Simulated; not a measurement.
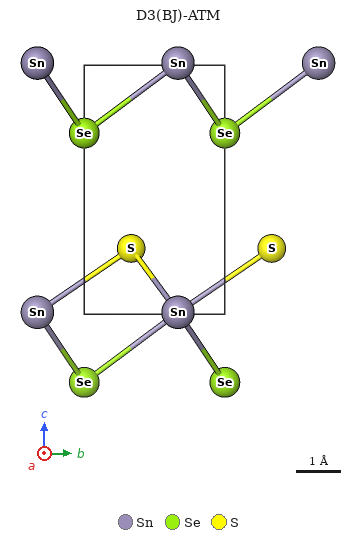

Solid SnSeS (set up in P3m1), relaxed (cell and atoms) with several dispersion corrections. The picture shows the result with D3(BJ)-ATM. A ball-and-stick model of the cell of the calculation, seen along the a axis.

Computed with an electronic-structure code: PBEsol, built-in PAW. Settings: plane-wave cutoff 420 eV; k-point mesh 8 × 8 × 4; occupations fermi-dirac; smearing width 0.05 eV; no spin polarisation; cell and atoms relaxed; force threshold 0.01 eV/Å.

```csv
dispersion correction,volume (Å³/atom),a (Å),c (Å)
none,?,?,?
D3(BJ)-ATM,22.658,3.712,5.698
D4,23.033,3.717,5.776
D3(BJ),22.491,3.707,5.668
```

One row is withheld. What does the calculation give there?

With none the volume is the largest of the series, above D4 (23.033). The calculation gives 24.592 Å³/atom (a = 3.734 Å, c = 6.110 Å). In order of volume: D3(BJ) < D3(BJ)-ATM < D4 < none; the spread is 9.3 %.

Limits of the set-up: without a dispersion correction the spacing of layers or molecules that only dispersion holds together is unreliable.

Cost: 4 timed runs behind this (inputs of 3 atoms) took 35 to 41 s of wall time each, on 2 threads of AMD EPYC (Zen 3). For example: PBEsol+D3(BJ) cell relaxation, 35 s; PBEsol cell relaxation, 37 s; PBEsol+D4 cell relaxation, 41 s. The times give a sense of scale, and aren't a controlled comparison. The hosts were shared, and the program was a development build.
